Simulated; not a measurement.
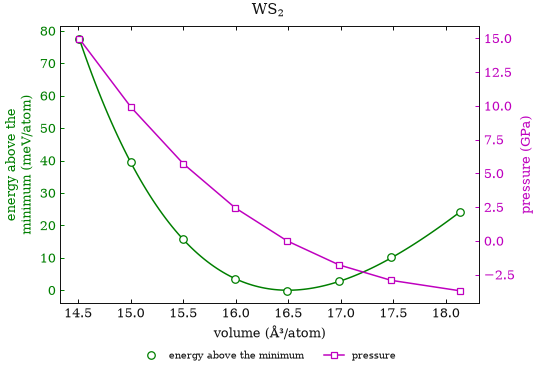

The picture above shows the energy above the minimum and pressure against volume for WS₂, space group P6_3/mmc (No. 194).

Structure:
```yaml
crystal:
  lattice:
    - [3.11459, 0.00000, 0.00000]
    - [-1.55730, 2.69732, 0.00000]
    - [0.00000, 0.00000, 11.77707]
  atoms:
    - { symbol: W, position: [0.33333, 0.66667, 0.74986] }
    - { symbol: W, position: [0.66667, 0.33333, 0.25014] }
    - { symbol: S, position: [0.33333, 0.66667, 0.11664] }
    - { symbol: S, position: [0.66667, 0.33333, 0.61636] }
    - { symbol: S, position: [0.33333, 0.66667, 0.38364] }
    - { symbol: S, position: [0.66667, 0.33333, 0.88336] }
```

Method: third-order Birch-Murnaghan fit to density functional energies at scaled volumes of the given relaxed cell, shape and atoms relaxed at each volume (as far as symmetry leaves them free); energies count from the fitted minimum; plane waves with PAW datasets, Γ-centred k mesh. Level: PBEsol with D3(BJ), no spin polarisation.

```json
{"setting": "wave cutoff", "value": "420 eV"}
{"setting": "k mesh", "value": "12×12×4"}
{"setting": "occupations", "value": "Gaussian"}
{"setting": "smearing width", "value": "0.02 eV"}
```

**Give the fitted equation-of-state parameters.**

A third-order Birch–Murnaghan fit gives V0 = 16.50 Å³/atom, B0 = 67.2 GPa.

**How does the pressure vary with volume?**

It falls from 14.98 GPa at volume 14.511 Å³/atom to −3.70 GPa at 18.139 Å³/atom, and changes sign near 16.49 Å³/atom.

Limits of the calculation: a crossing between the sampled k points may be missed; pressure derivative unusual; structure snapped to symmetry.

Wall time of the runs with 6 atoms in the input, where recorded: PBEsol+D3(BJ) fixed-volume relaxation (7 runs), 20 to 39 s each on one thread of Intel Xeon 6975P-C (Granite Rapids); PBEsol+D3(BJ) cell relaxation, 29 s on one thread of Arm Neoverse V1. Launch command: `dft run input.yaml --threads 1 --pin off --max-ram 2560MiB --backend cpu --events-out ev --progress --plain --runs-dir out`. This isn't a like-for-like benchmark. The hosts were shared, and the program was a development build.
